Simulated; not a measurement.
## V2O3: single-point calculation (part 2 of 3)

Continued. System: V2O3 (slab, 40 atoms in the cell). Method: DFT PBE, scalar-relativistic, plane waves, PAW, spin-polarised; cutoff 420 eV, 7×6×1 k-mesh, Gaussian smearing of 0.1 eV, collinear spins. The structure derives from an entry of the Crystallography Open Database. It belongs to a series of runs on one base structure; here: (1 0 0) slab cut from the bulk.

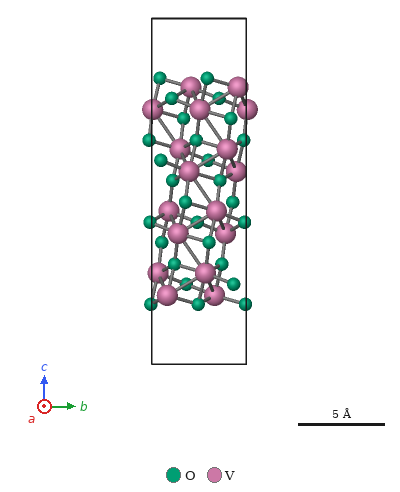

The structure as given in the input (ball-and-stick view of the cell of the calculation, with the vacuum cut short, along the a axis). An atom can appear more than once, as a periodic image.

## Output, continued
```
Per-site moments (μB) at R_I (Å): [(-0.008160178820988592, 0.8127069856167047), (-0.00816017882098852, 0.8127069856167047), (1.0717717946058605, 0.8126108155753097), (1.0717717946058578, 0.8126108155753101), (-0.010096103743228805, 0.8126108155753097), (-0.01009610374322855, 0.8126108155753101), (0.7461411247999438, 0.8126108159622352), (0.7461411247999435, 0.8126108159622351), (-0.010939835730488243, 0.812662584734543), (-0.010939835730488323, 0.8126625847345431), (-0.0029555033381296406, 0.8126625847591689), (-0.0029555033381295226, 0.8126625847591687), (0.8752864352429159, 0.8126108159622354), (0.8752864352429153, 0.8126108159622354), (-0.003681465893115987, 0.8126108157709467), (-0.0036814658931157763, 0.8126108157709466), (0.8481871501522759, 0.8126108157709467), (0.8481871501522744, 0.8126108157709466), (-0.0026174692445605826, 0.8126625847345438), (-0.0026174692445606117, 0.8126625847345437), (-0.0026175291422982096, 0.812662584734543), (-0.0026175291422981042, 0.8126625847345431), (0.8481873432254468, 0.8126108159622352), (0.8481873432254486, 0.8126108159622352), (-0.003681571937764887, 0.8126108157709468), (-0.003681571937765008, 0.812610815770947), (0.8752871697464303, 0.8126108157709468), (0.8752871697464303, 0.812610815770947), (-0.0029554710245482305, 0.8126625847345423), (-0.002955471024548357, 0.8126625847345424), (-0.010939822008825062, 0.8126625847345424), (-0.010939822008825147, 0.8126625847345423), (0.7461412456183606, 0.8126108159622354), (0.74614124561836, 0.8126108159622352), (-0.010096078422867617, 0.8126108153840214), (-0.01009607842286754, 0.8126108153840214), (1.0717719402204215, 0.8126108153840214), (1.0717719402204207, 0.8126108153840214), (-0.00816014209890179, 0.8127069856167045), (-0.008160142098901983, 0.8127069856167046)]
Free energy (F): -60243.639966 eV
Harris-Foulkes:  -60243.639966 eV  (|F-HF|=1.24e-8)
Internal energy: -60243.562671 eV  (E = F + TS)
E sigma→0 (E₀):  -60243.601319 eV
Entropy (-TS):   -0.077296 eV (-1.932 meV/atom)
Fermi energy:    5.017669 eV
Dipole field:    D = -0.000002 V/Å  (p = -0.000007 e·Å, saw-weighted, corrected)
Work function:   Φ+ = 3.9409 eV   Φ− = 3.9410 eV
Levels:          The Fermi level and band energies are counted from a zero that moves with the ramp; work functions are not
--- Per-component energies (eV) ---
  E_band       = -5806.614548
  E_kinetic    = 9568.817382
  E_local      = -498901.355870  (includes V_loc(G=0)·N_el)
  E_nonlocal   = 417.290469
  E_hartree    = 246003.481789
  E_xc         = -3848.212190
  E_vxc        = -4893.134672  (∫ρ·V_xc dr)
  E_paw        = -21591.879705  (= ΣΔE_a)
  E_vpaw       = -4005.250253  (= ΣTr[D̂ρ^β])
  E_aug_tail   = 0.063156  (compensation charges beyond the density's cutoff)
  E_efield     = 0.000000  (sawtooth field / dipole correction)
  E_vefield    = 0.000000  (∫n·V_field dr)
  E_ewald      = 208108.232299
  E_smearing   = -0.077296  (= −TS)
  E_closure    = 0.000000  (closes the sum)
  Σ components = -60243.639966   (vs F -60243.639966, Δ=0.00e0)
--- Forces (eV/Å), atoms counted from 1 ---
  atom   1  O      0.09315392    -0.19436384     0.57725922
  atom   2  O     -0.09315392    -0.19436384     0.57725922
  atom   3  V      1.95107066     0.42038245     0.93605051
  atom   4  V     -1.95107066     0.42038245     0.93605051
  atom   5  O     -0.09287729    -0.00793934    -0.50894904
  atom   6  O      0.09287729    -0.00793934    -0.50894904
  atom   7  V      0.42477348    -0.23021388    -0.56099685
  atom   8  V     -0.42477348    -0.23021388    -0.56099685
  atom   9  O     -0.17079469    -0.02161652    -0.46291762
  atom  10  O      0.17079469    -0.02161652    -0.46291762
  atom  11  O      0.02810462     0.04406014     0.02175959
  atom  12  O     -0.02810462     0.04406014     0.02175959
  atom  13  V      0.02102505    -0.02871772    -0.00297082
  atom  14  V     -0.02102505    -0.02871772    -0.00297082
  atom  15  O     -0.00947232     0.01331061    -0.01091940
  atom  16  O      0.00947232     0.01331061    -0.01091940
  atom  17  V      0.00328523     0.00794232    -0.01214435
  atom  18  V     -0.00328523     0.00794232    -0.01214435
  atom  19  O     -0.00145272     0.01649295     0.01903500
  atom  20  O      0.00145272     0.01649295     0.01903500
  atom  21  O     -0.00145083    -0.01649202    -0.01903725
  atom  22  O      0.00145083    -0.01649202    -0.01903725
  atom  23  V      0.00328483    -0.00794250     0.01214742
  atom  24  V     -0.00328483    -0.00794250     0.01214742
  atom  25  O     -0.00946941    -0.01331070     0.01091986
  atom  26  O      0.00946941    -0.01331070     0.01091986
  atom  27  V      0.02102591     0.02871782     0.00297096
  atom  28  V     -0.02102591     0.02871782     0.00297096
  atom  29  O      0.02810519    -0.04406067    -0.02175876
  atom  30  O     -0.02810519    -0.04406067    -0.02175876
  atom  31  O     -0.17079408     0.02161724     0.46291735
  atom  32  O      0.17079408     0.02161724     0.46291735
  atom  33  V      0.42477410     0.23021294     0.56099509
  atom  34  V     -0.42477410     0.23021294     0.56099509
  atom  35  O     -0.09287628     0.00793942     0.50894995
  atom  36  O      0.09287628     0.00793942     0.50894995
  atom  37  V      1.95107005    -0.42038154    -0.93605015
  atom  38  V     -1.95107005    -0.42038154    -0.93605015
  atom  39  O      0.09315469     0.19436331    -0.57725750
  atom  40  O     -0.09315469     0.19436331    -0.57725750
  max |Σ_I F_I| component: 6.38e-6 eV/Å
--- Stress (GPa, compression-positive) ---
       -1.968440       0.000000       0.000000
        0.000000      -1.514388      -0.121925
        0.000000      -0.121920      -1.804208
  P = ⅓ Tr σ = -1.7623 GPa (-17.623 kbar)
--- Band table (eV; the first three rows and the last of 32) ---
  k-point 0 ↑: bands = ["-60.6845", "-60.6709", "-60.6529", "-60.6511", "-60.6506", "-60.6368", "-60.6237", "-60.6237", "-60.6164", "-60.6161", "-60.5921", "-60.5858", "-60.5786", "-60.5786", "-60.5564", "-60.5563", "-34.7729", "-34.7506", "-34.7267", "-34.7156", "-34.7144", "-34.6916", "-34.6837", "-34.6709", "-34.6670", "-34.6640", "-34.6420", "-34.6411", "-34.6369", "-34.6325", "-34.6169", "-34.5995", "-34.5948", "-34.5945", "-34.5782", "-34.5451", "-34.5379", "-34.5365", "-34.5315", "-34.5162",
      "-34.5027", "-34.5025", "-34.4720", "-34.4699", "-34.4619", "-34.4592", "-34.4587", "-34.4563", "-34.4555", "-34.4522", "-34.4519", "-34.4400", "-34.4291", "-34.4291", "-34.4000", "-34.3994", "-34.2112", "-34.2084", "-34.1924", "-34.1774", "-34.1644", "-34.1644", "-34.1376", "-34.1372", "-15.8234", "-15.5947", "-15.2921", "-15.1044", "-14.7189", "-14.6906", "-14.6389", "-14.5975", "-14.5605", "-14.5560", "-14.5468", "-14.4838", "-14.4285", "-14.3962", "-14.3734", "-14.3690",
      "-14.3536", "-14.2480", "-14.1996", "-14.1867", "-13.3212", "-13.3212", "-13.1734", "-13.1731", "-3.1299", "-3.0809", "-2.8640", "-2.7824", "-2.6275", "-2.6134", "-2.4642", "-2.4581", "-2.4413", "-2.4181", "-2.3165", "-2.0878", "-1.9871", "-1.9840", "-1.9774", "-1.9599", "-1.8022", "-1.7385", "-1.7007", "-1.6330", "-1.4756", "-1.4567", "-1.4335", "-1.2826", "-1.2596", "-1.2254", "-1.2160", "-1.1183", "-1.1040", "-1.0913", "-1.0278", "-0.9799",
      "-0.9690", "-0.8713", "-0.8044", "-0.7228", "-0.6614", "-0.5901", "-0.5418", "-0.3978", "-0.3738", "-0.3185", "-0.1469", "-0.1230", "-0.0527", "0.0813", "0.1172", "0.2241", "0.2668", "0.2712", "0.3784", "0.5170", "0.5683", "0.6728", "0.7976", "0.8370", "0.8624", "0.8700", "0.9513", "0.9634", "1.0214", "1.1864", "1.2400", "1.2400", "1.3664", "1.3722", "1.4367", "1.5961", "1.7897", "1.8688", "2.1328", "2.1533",
      "3.5924", "3.6231", "3.6555", "3.7267", "3.7409", "3.9065", "4.0912", "4.1258", "4.1335", "4.1380", "4.2056", "4.2887", "4.3014", "4.3138", "4.3627", "4.3757", "4.4125", "4.4491", "4.4983", "4.5323", "4.5540", "4.5669", "4.5984", "4.6858", "4.8251", "4.8395", "5.0699", "5.1307", "5.2026", "5.2651", "5.3298", "5.3424", "5.3438", "5.5202", "5.5477", "5.5954", "5.6274", "5.6639", "5.7456", "5.8032",
      "5.8298", "5.9674", "6.0268", "6.0897", "6.1836", "6.2692", "6.2869", "6.3443", "6.3828", "6.4417", "6.5174", "6.5692", "6.8944", "6.9408", "6.9740", "7.0300", "7.0398", "7.0452", "7.0717", "7.0939", "7.0990", "7.2046", "7.3293", "7.3530"]
  k-point 1 ↑: bands = ["-60.6828", "-60.6692", "-60.6559", "-60.6496", "-60.6491", "-60.6409", "-60.6263", "-60.6262", "-60.6137", "-60.6120", "-60.5933", "-60.5872", "-60.5766", "-60.5766", "-60.5576", "-60.5575", "-34.7670", "-34.7453", "-34.7268", "-34.7111", "-34.7095", "-34.6969", "-34.6836", "-34.6789", "-34.6710", "-34.6622", "-34.6455", "-34.6400", "-34.6399", "-34.6355", "-34.6125", "-34.5968", "-34.5941", "-34.5938", "-34.5804", "-34.5502", "-34.5367", "-34.5295", "-34.5280", "-34.5143",
      "-34.5063", "-34.5039", "-34.4707", "-34.4666", "-34.4654", "-34.4623", "-34.4574", "-34.4572", "-34.4540", "-34.4491", "-34.4486", "-34.4412", "-34.4264", "-34.4264", "-34.4016", "-34.4010", "-34.2126", "-34.2080", "-34.1952", "-34.1807", "-34.1651", "-34.1651", "-34.1410", "-34.1407", "-15.7562", "-15.5322", "-15.2366", "-15.0524", "-14.7917", "-14.6770", "-14.6514", "-14.5873", "-14.5587", "-14.5562", "-14.5309", "-14.5273", "-14.4534", "-14.4324", "-14.3880", "-14.3781",
      "-14.3600", "-14.2675", "-14.2304", "-14.2125", "-13.3220", "-13.3220", "-13.1957", "-13.1952", "-3.0307", "-2.9920", "-2.7692", "-2.6517", "-2.4697", "-2.4472", "-2.4462", "-2.4044", "-2.4013", "-2.3807", "-2.2747", "-2.1440", "-2.0983", "-2.0328", "-1.9209", "-1.8356", "-1.8323", "-1.7989", "-1.6347", "-1.5831", "-1.4953", "-1.4773", "-1.4371", "-1.2986", "-1.2957", "-1.2578", "-1.2558", "-1.2175", "-1.1117", "-1.0958", "-1.0863", "-1.0280",
      "-0.9611", "-0.9094", "-0.8183", "-0.8147", "-0.6916", "-0.5674", "-0.5326", "-0.4641", "-0.4416", "-0.2355", "-0.1160", "-0.1001", "0.0360", "0.0416", "0.0988", "0.1838", "0.2240", "0.3066", "0.4537", "0.5176", "0.5597", "0.6315", "0.7009", "0.7109", "0.7437", "0.8096", "0.8563", "0.8887", "0.8971", "1.1277", "1.1518", "1.2451", "1.2568", "1.3382", "1.3632", "1.5253", "1.6827", "1.7618", "2.0384", "2.0695",
      "3.6194", "3.6631", "3.7602", "3.9110", "3.9299", "3.9975", "4.0601", "4.1772", "4.2015", "4.2344", "4.2870", "4.3565", "4.3740", "4.4032", "4.4206", "4.4362", "4.4530", "4.4740", "4.5518", "4.5697", "4.5879", "4.6164", "4.6262", "4.7434", "4.8569", "4.8575", "5.1128", "5.1798", "5.2117", "5.2936", "5.3212", "5.3526", "5.3550", "5.5115", "5.5283", "5.5489", "5.6506", "5.6569", "5.7465", "5.8036",
      "5.8197", "5.9264", "6.0097", "6.0784", "6.1811", "6.1845", "6.2811", "6.2879", "6.3145", "6.3286", "6.4867", "6.5782", "6.8757", "6.9426", "7.0005", "7.0213", "7.0863", "7.0972", "7.1515", "7.1822", "7.2025", "7.3086", "7.3921", "7.4267"]
  k-point 2 ↑: bands = ["-60.6780", "-60.6645", "-60.6629", "-60.6491", "-60.6453", "-60.6449", "-60.6322", "-60.6319", "-60.6080", "-60.6045", "-60.5967", "-60.5911", "-60.5718", "-60.5717", "-60.5610", "-60.5609", "-34.7506", "-34.7309", "-34.7255", "-34.7105", "-34.7009", "-34.6961", "-34.6948", "-34.6894", "-34.6760", "-34.6621", "-34.6547", "-34.6521", "-34.6429", "-34.6393", "-34.5999", "-34.5934", "-34.5899", "-34.5883", "-34.5780", "-34.5565", "-34.5506", "-34.5198", "-34.5129", "-34.5096",
      "-34.5071", "-34.5065", "-34.4728", "-34.4708", "-34.4670", "-34.4595", "-34.4593", "-34.4534", "-34.4502", "-34.4478", "-34.4453", "-34.4445", "-34.4199", "-34.4198", "-34.4060", "-34.4056", "-34.2133", "-34.2057", "-34.2022", "-34.1893", "-34.1645", "-34.1644", "-34.1496", "-34.1493", "-15.5677", "-15.3576", "-15.0834", "-15.0091", "-14.9108", "-14.8477", "-14.6646", "-14.5901", "-14.5805", "-14.5435", "-14.5042", "-14.4913", "-14.4806", "-14.4490", "-14.4456", "-14.4067",
      "-14.3787", "-14.3135", "-14.3075", "-14.2839", "-13.3170", "-13.3169", "-13.2458", "-13.2452", "-2.8621", "-2.7090", "-2.5344", "-2.4086", "-2.3573", "-2.3349", "-2.3112", "-2.2830", "-2.2323", "-2.2080", "-2.1371", "-2.0452", "-2.0376", "-1.9983", "-1.9325", "-1.8567", "-1.8516", "-1.6829", "-1.6560", "-1.5799", "-1.5565", "-1.4929", "-1.4918", "-1.3976", "-1.3385", "-1.3337", "-1.3039", "-1.2669", "-1.1800", "-1.1782", "-1.1202", "-1.1099",
      "-1.0634", "-1.0124", "-0.9565", "-0.7700", "-0.7136", "-0.5954", "-0.5939", "-0.5711", "-0.4532", "-0.2423", "-0.1713", "-0.1170", "-0.0239", "0.0636", "0.0879", "0.1141", "0.2337", "0.2759", "0.2943", "0.3489", "0.3989", "0.4421", "0.5506", "0.6239", "0.6301", "0.7264", "0.7741", "0.8285", "0.9014", "0.9167", "1.1142", "1.1338", "1.1645", "1.2455", "1.2733", "1.3748", "1.5578", "1.6094", "1.8726", "1.8998",
      "3.7406", "3.7797", "3.9749", "3.9866", "4.0985", "4.1765", "4.2504", "4.2562", "4.3391", "4.4050", "4.4189", "4.4639", "4.4711", "4.5284", "4.5324", "4.5459", "4.6155", "4.6445", "4.6551", "4.7010", "4.7361", "4.7383", "4.7784", "4.8223", "4.8853", "5.0008", "5.2014", "5.2071", "5.2266", "5.3202", "5.3211", "5.3411", "5.3760", "5.4741", "5.4992", "5.5246", "5.5603", "5.6114", "5.6414", "5.6576",
      "5.8160", "5.9096", "5.9634", "5.9716", "5.9971", "6.1081", "6.1578", "6.2021", "6.2315", "6.3124", "6.4185", "6.4941", "6.9752", "7.0677", "7.1202", "7.1755", "7.1881", "7.3215", "7.3501", "7.3809", "7.4034", "7.4682", "7.5143", "7.6021"]
```

Cost: the PBE single point behind this (40 atoms in its input) needed 7.5 min of wall time on 4 threads of Arm Neoverse V2, with a peak memory of 5.5 GiB. Launch command: `dft run input.yaml --threads 4 --pin off --max-ram 10240MiB --backend cpu --events-out ev --progress --plain --runs-dir out`. The host was shared, and the program was a development build.
